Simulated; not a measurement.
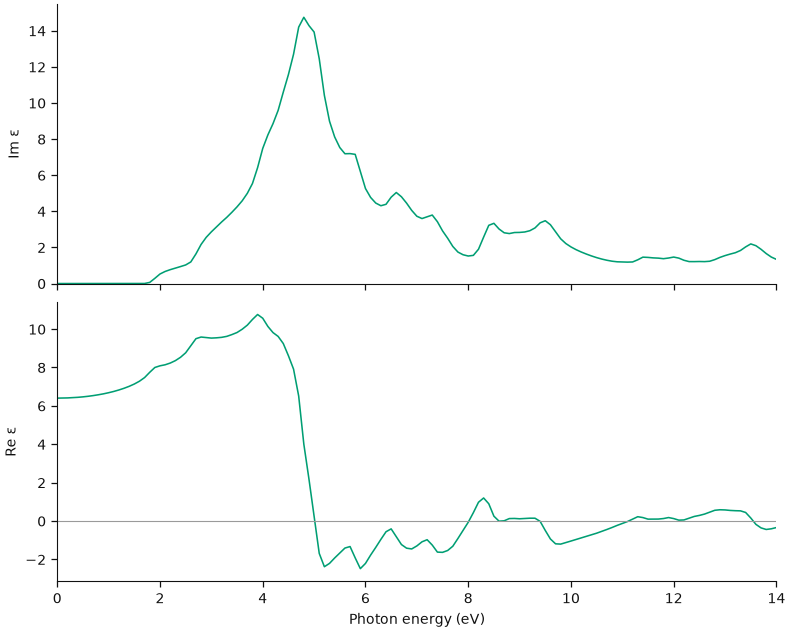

Imaginary and real parts of the dielectric function from interband transitions, 12×12×12 mesh, 0.1 eV broadening. System: TlBr, space group Pm-3m (No. 221), 2 atoms in the cell. Method: DFT PBE+D3(BJ), scalar-relativistic, plane waves, PAW, no spin polarisation, 8×8×8 k mesh, 420 eV cutoff, Gaussian smearing of 0.01 eV.

The smallest direct gap is 1.85 eV; Im ε reaches a twentieth of its peak at about 2.2 eV. The most prominent peaks of Im ε lie at 4.8 eV (15) and 9.5 eV (3.5). All three diagonal components agree, so the response is isotropic. It absorbs visible light at this level: direct transitions start within the visible range (semilocal gaps are too small, so the true onset lies higher).

Independent particles: no excitons or local fields. Re ε holds only the bands summed; completed, the static electronic values are 6.60. Spin-orbit coupling is left out, which matters for Tl.

Time and hardware: the PBE+D3(BJ) single point behind this (2 atoms in its input) took 70 s of wall time on one thread of Arm Neoverse N1. The host was shared, and the program was a development build.
